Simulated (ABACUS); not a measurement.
# Ge: geometry relaxation (part 3 of 3)

The same run, continued: Ge (I4₁/amd, 2 atoms in the cell); Kohn-Sham DFT of a periodic cell, B86bPBE, PseudoDojo NC SR 0.4.1 PBE standard, no spin polarisation (ABACUS 3.10.1); cutoff 1074.85 eV, 9×9×9 k-mesh, fermi-dirac of 0.05 eV. The structure derives from a Materials Project entry.

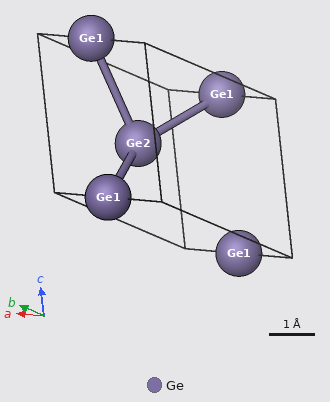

The geometry at step 3 of the log (ball-and-stick view of the reduced cell, seen at an oblique angle; atoms are numbered from 1 in the order of the input).

Log, continued
```
------------------------------------------------------------------------------------------

----------------------------------------------------------------
 TOTAL-STRESS (KBAR)
----------------------------------------------------------------
        -0.7680485947         0.0000000000         0.0000000000
         0.0000000000        -0.7680485947        -0.0000000000
         0.0000000000         0.0000000000         1.6387725518
----------------------------------------------------------------
 TOTAL-PRESSURE: 0.034225 KBAR

 Largest gradient in force is 0.000000 eV/A.
 Threshold is 0.005000 eV/A.

 Largest gradient in stress is 1.638773 kbar.
 Threshold is 0.500000 kbar.

 Relaxation is not converged yet!
DIRECT COORDINATES
    atom                   x                   y                   z     mag                  vx                  vy                  vz
taud_Ge1            0.5000000000        0.5000000000        0.0000000000  0.0000        0.0000000000        0.0000000000        0.0000000000
taud_Ge2            0.2500000000        0.7500000000        0.5000000000  0.0000        0.0000000000        0.0000000000        0.0000000000

                          Volume (Bohr^3) = 263.593049
                             Volume (A^3) = 39.060413

 Lattice vectors: (Cartesian coordinate: in unit of a_0)
            -2.613587           +2.613587           +1.429564
            +2.613587           -2.613587           +1.429564
            +2.613587           +2.613587           -1.429564
 Reciprocal vectors: (Cartesian coordinate: in unit of 2 pi/a_0)
            +0.000000           +0.191308           +0.349757
            +0.191308           +0.000000           +0.349757
            +0.191308           +0.191308           +0.000000

 -------------------------------------------
 STEP OF RELAXATION : 5
 -------------------------------------------

[... set-up of the moved cell ...]

 PW ALGORITHM --------------- ION=   5  ELEC=   1--------------------------------
 Notice: Threshold on eigenvalues was too large.
 hsover_error=0.280000 > DRHO=0.000005
 Origin diag ethr = 0.010000
 New diag ethr = 0.000000

 Density error is 0.000000265813
                          Error Threshold = 0.000000019304
----------------------------------------------------------
     Energy           Rydberg                 eV
----------------------------------------------------------
 E_KohnSham     -357.5113483312      -4864.1914369672
 E_Harris       -357.5119138949      -4864.1991318561
 E_Fermi        0.8467282221         11.5203284782
----------------------------------------------------------

 PW ALGORITHM --------------- ION=   5  ELEC=   2--------------------------------

 Density error is 0.000000028722
                          Error Threshold = 0.000000000949
----------------------------------------------------------
     Energy           Rydberg                 eV
----------------------------------------------------------
 E_KohnSham     -357.5119137084      -4864.1991293187
 E_Harris       -357.5115975956      -4864.1948283829
 E_Fermi        0.8467256177         11.5202930428
----------------------------------------------------------

 PW ALGORITHM --------------- ION=   5  ELEC=   3--------------------------------

 Density error is 0.000000000931
                          Error Threshold = 0.000000000103
----------------------------------------------------------
     Energy           Rydberg                 eV
----------------------------------------------------------
 E_KohnSham     -357.5119137105      -4864.1991293477
 E_KS(sigma->0) -357.5116717763      -4864.1958376637
 E_Harris       -357.5118955659      -4864.1988824777
 E_band         -15.5955433831       -212.1882534166
 E_one_elec     -142.3410204409      -1936.6489371303
 E_Hartree      92.5110332695        1258.6771803327
 E_xc           -87.5150106077       -1190.7028047955
 E_Ewald        -220.1664320630      -2995.5179843866
 E_entropy(-TS) -0.0004838685        -0.0065833680
 E_descf        0.0000000000         0.0000000000
 E_exx          0.0000000000         0.0000000000
 E_Fermi        0.8467264220         11.5203039857
----------------------------------------------------------

 charge density convergence is achieved
 final etot is -4864.19912934770 eV
 EFERMI = 11.52030398572 eV

 STATE ENERGY(eV) AND OCCUPATIONS    NSPIN == 1
[... levels at 19 further k points ...]

------------------------------------------------------------------------------------------
 TOTAL-FORCE (eV/Angstrom)
------------------------------------------------------------------------------------------
                       Ge1         0.0000000000         0.0000000000         0.0000000000
                       Ge2         0.0000000000         0.0000000000         0.0000000000
------------------------------------------------------------------------------------------

----------------------------------------------------------------
 TOTAL-STRESS (KBAR)
----------------------------------------------------------------
        -0.2935803541        -0.0000000000        -0.0000000000
        -0.0000000000        -0.2935803541         0.0000000000
         0.0000000000         0.0000000000         0.8661276127
----------------------------------------------------------------
 TOTAL-PRESSURE: 0.092989 KBAR

 Largest gradient in force is 0.000000 eV/A.
 Threshold is 0.005000 eV/A.

 Largest gradient in stress is 0.866128 kbar.
 Threshold is 0.500000 kbar.

 Relaxation is not converged yet!
DIRECT COORDINATES
    atom                   x                   y                   z     mag                  vx                  vy                  vz
taud_Ge1            0.5000000000        0.5000000000        0.0000000000  0.0000        0.0000000000        0.0000000000        0.0000000000
taud_Ge2            0.2500000000        0.7500000000        0.5000000000  0.0000        0.0000000000        0.0000000000        0.0000000000

                          Volume (Bohr^3) = 263.634029
                             Volume (A^3) = 39.066486

 Lattice vectors: (Cartesian coordinate: in unit of a_0)
            -2.613594           +2.613594           +1.429779
            +2.613594           -2.613594           +1.429779
            +2.613594           +2.613594           -1.429779
 Reciprocal vectors: (Cartesian coordinate: in unit of 2 pi/a_0)
            +0.000000           +0.191307           +0.349705
            +0.191307           +0.000000           +0.349705
            +0.191307           +0.191307           +0.000000

 -------------------------------------------
 STEP OF RELAXATION : 6
 -------------------------------------------

[... set-up of the moved cell ...]

 PW ALGORITHM --------------- ION=   6  ELEC=   1--------------------------------
 Notice: Threshold on eigenvalues was too large.
 hsover_error=0.280000 > DRHO=0.000000
 Origin diag ethr = 0.010000
 New diag ethr = 0.000000

 Density error is 0.000000187639
                          Error Threshold = 0.000000001137
----------------------------------------------------------
     Energy           Rydberg                 eV
----------------------------------------------------------
 E_KohnSham     -357.5119138756      -4864.1991315933
 E_Harris       -357.5121310414      -4864.2020862857
 E_Fermi        0.8465342083         11.5176887852
----------------------------------------------------------

 PW ALGORITHM --------------- ION=   6  ELEC=   2--------------------------------

 Density error is 0.000000007634
                          Error Threshold = 0.000000000670
----------------------------------------------------------
     Energy           Rydberg                 eV
----------------------------------------------------------
 E_KohnSham     -357.5119138857      -4864.1991317306
 E_KS(sigma->0) -357.5116722484      -4864.1958440862
 E_Harris       -357.5119293900      -4864.1993426773
 E_band         -15.6001913348       -212.2514920437
 E_one_elec     -142.3593742757      -1936.8986538643
 E_Hartree      92.5177523093        1258.7685975591
 E_xc           -87.5148431876       -1190.7005269274
 E_Ewald        -220.1549654571      -2995.3619732093
 E_entropy(-TS) -0.0004832746        -0.0065752887
 E_descf        0.0000000000         0.0000000000
 E_exx          0.0000000000         0.0000000000
 E_Fermi        0.8465334439         11.5176783847
----------------------------------------------------------

 charge density convergence is achieved
 final etot is -4864.19913173058 eV
 EFERMI = 11.51767838471 eV

 STATE ENERGY(eV) AND OCCUPATIONS    NSPIN == 1
 1/19 kpoint (Cartesian) = 0.00000 0.00000 0.00000 (2979 pws)
       1     -13.248452       0.002743
       2     -13.208795       0.002743
       3     -13.184214       0.002743
       4     -13.179740       0.002743
       5     -13.097255       0.002743
       6     -13.097255       0.002743
       7     -13.091356       0.002743
       8     -13.091356       0.002743
       9     -13.035655       0.002743
      10     -12.973924       0.002743
      11      -1.344188       0.002743
      12       7.334670       0.002743
      13       9.363737       0.002743
      14       9.363737       0.002743
      15      14.993660       0.000000
      16      18.822772       0.000000
      17      18.822772       0.000000
      18      19.098010       0.000000

 2/19 kpoint (Cartesian) = 0.02126 0.00000 -0.03886 (2982 pws)
       1     -13.244357       0.021948
       2     -13.195789       0.021948
       3     -13.179049       0.021948
       4     -13.164529       0.021948
       5     -13.106571       0.021948
       6     -13.104092       0.021948
       7     -13.092912       0.021948
       8     -13.092232       0.021948
       9     -13.038099       0.021948
      10     -12.978497       0.021948
      11      -1.058190       0.021948
      12       7.025565       0.021948
      13       9.362346       0.021948
      14      10.195183       0.021948
      15      15.527444       0.000000
      16      16.836996       0.000000
      17      17.301708       0.000000
      18      18.223943       0.000000

 3/19 kpoint (Cartesian) = 0.04251 0.00000 -0.07771 (2972 pws)
       1     -13.232739       0.021948
       2     -13.168269       0.021948
       3     -13.166325       0.021948
       4     -13.141139       0.021948
       5     -13.124176       0.021948
       6     -13.102528       0.021948
       7     -13.101789       0.021948
       8     -13.094249       0.021948
       9     -13.044966       0.021948
      10     -12.989717       0.021948
      11      -0.203734       0.021948
      12       6.751115       0.021948
      13       9.458040       0.021948
      14      11.871801       0.000018
      15      13.365644       0.000000
      16      14.517395       0.000000
      17      16.729960       0.000000
      18      16.899621       0.000000

 4/19 kpoint (Cartesian) = 0.06377 0.00000 -0.11657 (2977 pws)
       1     -13.220027       0.021948
       2     -13.159131       0.021948
       3     -13.154522       0.021948
       4     -13.148874       0.021948
       5     -13.132914       0.021948
       6     -13.113844       0.021948
       7     -13.083114       0.021948
       8     -13.060852       0.021948
       9     -13.054790       0.021948
      10     -13.003407       0.021948
      11       1.195329       0.021948
      12       6.725643       0.021948
      13       9.765850       0.021948
      14      10.011846       0.021948
      15      11.836646       0.000037
      16      14.289365       0.000000
      17      15.552217       0.000000
      18      16.058760       0.000000

 5/19 kpoint (Cartesian) = 0.08503 0.00000 -0.15542 (2946 pws)
       1     -13.211279       0.021948
       2     -13.170840       0.021948
       3     -13.165967       0.021948
       4     -13.145069       0.021948
       5     -13.124142       0.021948
       6     -13.122142       0.021948
       7     -13.063642       0.021948
       8     -13.053014       0.021948
       9     -13.039541       0.021948
      10     -13.013229       0.021948
      11       2.975838       0.021948
      12       5.833444       0.021948
      13       8.729144       0.021948
      14      10.062406       0.021948
      15      10.158993       0.021948
      16      14.287376       0.000000
      17      14.929848       0.000000
      18      16.583291       0.000000

 6/19 kpoint (Cartesian) = -0.02126 -0.02126 0.07771 (2970 pws)
       1     -13.236843       0.021948
       2     -13.169803       0.021948
       3     -13.165890       0.021948
       4     -13.134044       0.021948
       5     -13.120881       0.021948
       6     -13.114251       0.021948
       7     -13.103846       0.021948
       8     -13.093940       0.021948
       9     -13.042027       0.021948
      10     -12.985052       0.021948
      11      -0.333908       0.021948
      12       7.163659       0.021948
      13      10.212761       0.021948
      14      10.778301       0.021948
      15      13.941395       0.000000
      16      14.127892       0.000000
      17      16.394932       0.000000
      18      17.480278       0.000000

[... levels at 13 further k points ...]

------------------------------------------------------------------------------------------
 TOTAL-FORCE (eV/Angstrom)
------------------------------------------------------------------------------------------
                       Ge1         0.0000000000         0.0000000000         0.0000000000
                       Ge2         0.0000000000         0.0000000000         0.0000000000
------------------------------------------------------------------------------------------

----------------------------------------------------------------
 TOTAL-STRESS (KBAR)
----------------------------------------------------------------
        -0.1686521801        -0.0000000000         0.0000000000
        -0.0000000000        -0.1686521801        -0.0000000000
         0.0000000000         0.0000000000         0.3026356202
----------------------------------------------------------------
 TOTAL-PRESSURE: -0.011556 KBAR

 Largest gradient in force is 0.000000 eV/A.
 Threshold is 0.005000 eV/A.

 Largest gradient in stress is 0.302636 kbar.
 Threshold is 0.500000 kbar.

 Relaxation is converged!

 --------------------------------------------
 !FINAL_ETOT_IS -4864.1991317305810298 eV
 --------------------------------------------
```

Trajectory as extended XYZ (Å, eV, eV/Å), 6 frames, from step=0 to step=5
```
2
Lattice="-2.5745 2.5745 1.3974 2.5745 -2.5745 1.3974 2.5745 2.5745 -1.3974" Properties=species:S:1:pos:R:3:forces:R:3 step=0 energy=-4864.17450 pressure_GPa=4.01
Ge    0.0000    0.0000    1.3974    0.0000   0.0000   0.0000
Ge    2.5745    0.0000    0.6987    0.0000   0.0000   0.0000
2
Lattice="-2.6316 2.6316 1.4325 2.6316 -2.6316 1.4325 2.6316 2.6316 -1.4325" Properties=species:S:1:pos:R:3:forces:R:3 step=1 energy=-4864.19672 pressure_GPa=-1.12
Ge    0.0000    0.0000    1.4325    0.0000   0.0000   0.0000
Ge    2.6316    0.0000    0.7162    0.0000   0.0000   0.0000
2
Lattice="-2.6182 2.6182 1.4243 2.6182 -2.6182 1.4243 2.6182 2.6182 -1.4243" Properties=species:S:1:pos:R:3:forces:R:3 step=2 energy=-4864.19878 pressure_GPa=-0.04
Ge    0.0000    0.0000    1.4243    0.0000   0.0000   0.0000
Ge    2.6182    0.0000    0.7121    0.0000   0.0000   0.0000
2
Lattice="-2.6149 2.6149 1.4280 2.6149 -2.6149 1.4280 2.6149 2.6149 -1.4280" Properties=species:S:1:pos:R:3:forces:R:3 step=3 energy=-4864.19908 pressure_GPa=0.00
Ge    0.0000    0.0000    1.4280    0.0000   0.0000   0.0000
Ge    2.6149    0.0000    0.7140    0.0000   0.0000   0.0000
2
Lattice="-2.6136 2.6136 1.4296 2.6136 -2.6136 1.4296 2.6136 2.6136 -1.4296" Properties=species:S:1:pos:R:3:forces:R:3 step=4 energy=-4864.19913 pressure_GPa=0.01
Ge    0.0000    0.0000    1.4296    0.0000   0.0000   0.0000
Ge    2.6136    0.0000    0.7148    0.0000   0.0000   0.0000
2
Lattice="-2.6136 2.6136 1.4298 2.6136 -2.6136 1.4298 2.6136 2.6136 -1.4298" Properties=species:S:1:pos:R:3:forces:R:3 step=5 energy=-4864.19913 pressure_GPa=-0.00
Ge    0.0000    0.0000    1.4298    0.0000   0.0000   0.0000
Ge    2.6136    0.0000    0.7149    0.0000   0.0000   0.0000
```

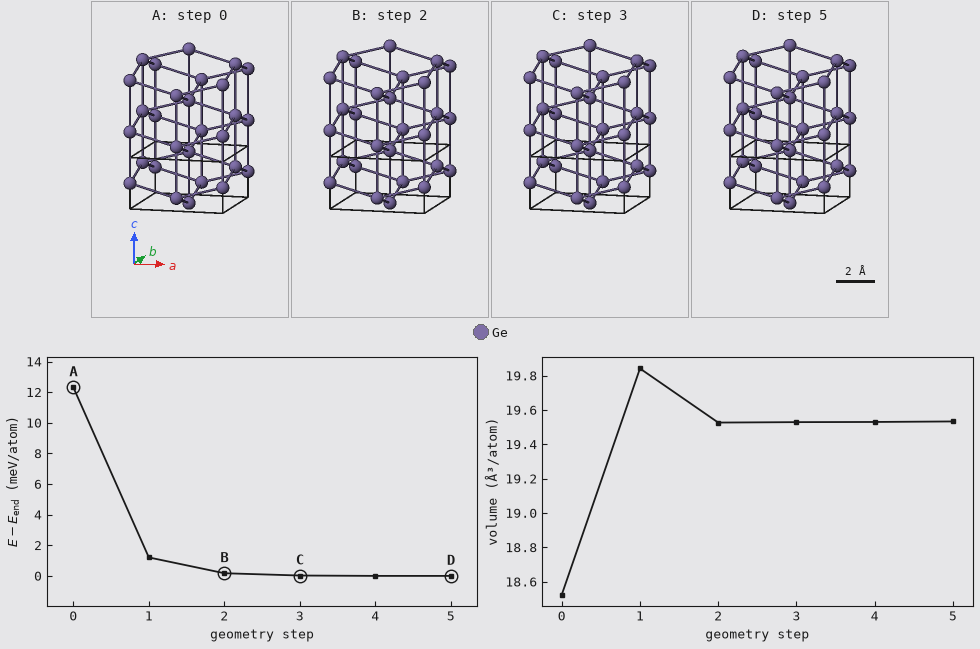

Frames of the relaxation (ball-and-stick view of the cell 2 times as large as that of the calculation, set on its symmetry axes, repeated 1 × 1 × 3, seen slightly off an axis) above the curves, on which the letters mark them (steps are counted from 0).

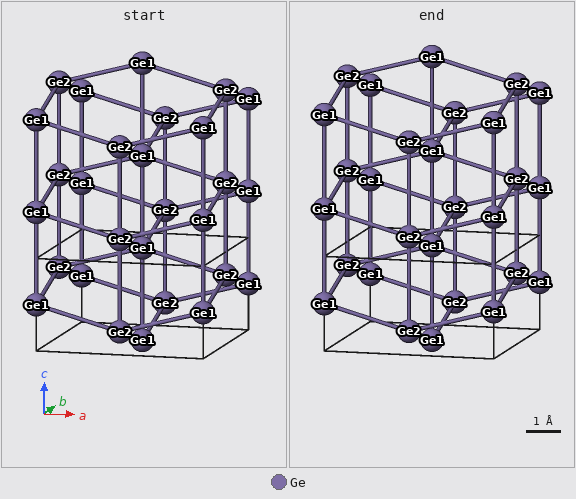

Before (left) and after (right) the relaxation, at one scale (ball-and-stick view of the cell 2 times as large as that of the calculation, set on its symmetry axes, repeated 1 × 1 × 3, seen slightly off an axis). The energy falls by 12.3 meV per atom in 5 geometry steps. All forces vanish by symmetry, so only the cell relaxes. The pressure goes from 4.01 to 0.00 GPa. No atom moves by more than 0.005 Å relative to the cell. The volume changes by +5.4 %, with a = b 5.149 → 5.227 Å (+1.5 %), c 2.795 → 2.860 Å (+2.3 %). Among the contacts that change: Ge1–Ge1 2.795 → 2.860 Å, Ge1–Ge2 2.668 → 2.710 Å. The space group stays I4_1/amd (No. 141). (Atoms are counted from 1 in the order of the input.)

This output came from the following input.

Input file
```
INPUT_PARAMETERS
suffix              Ge
calculation         cell-relax
basis_type          pw
pseudo_dir          ./
symmetry            1
dft_functional      GGA_X_B86_MGC+GGA_C_PBE
ecutwfc             79
pseudo_rcut         10
nspin               1
nbands              18
ks_solver           dav
smearing_method     fd
smearing_sigma      0.00367493
scf_thr             1e-08
scf_nmax            100
mixing_type         broyden
mixing_beta         0.7
cal_force           1
cal_stress          1
relax_nmax          60
force_thr_ev        0.005
relax_method        cg
out_stru            1
stress_thr          0.5
kpar                4
```

File STRU
```
ATOMIC_SPECIES
Ge 72.6300 Ge.upf

LATTICE_CONSTANT
1.8897261246

LATTICE_VECTORS
-2.5744897190 2.5744897190 1.3974126432
2.5744897190 -2.5744897190 1.3974126432
2.5744897190 2.5744897190 -1.3974126432

ATOMIC_POSITIONS
Direct

Ge
0.0
2
0.5000000000 0.5000000000 0.0000000000 1 1 1
0.2500000000 0.7500000000 0.5000000000 1 1 1
```

File KPT
```
K_POINTS
0
Gamma
9 9 9 0 0 0
```

Launch command:
```bash
OMP_NUM_THREADS=1 mpirun -np 4 abacus > log
```

Results in brief

```csv
quantity,value
outcome,converged
space group (tolerance 0.01 Å),I4₁/amd (141)
electrons treated,28
free energy,−4864.1991 eV
Fermi energy,11.518 eV
gap on the k-point mesh,none (metallic)
pressure,0.00 GPa
final volume,39.07 Å³
largest force (length of the vector) at the end,under 0.001 eV/Å
final cell,"a = 3.963 Å, b = 3.963 Å, c = 3.963 Å, α = 97.48°, β = 97.48°, γ = 137.70°"
hardware,"4 threads of Intel Xeon (Sapphire Rapids), 16 GiB of memory available, shared host"
```
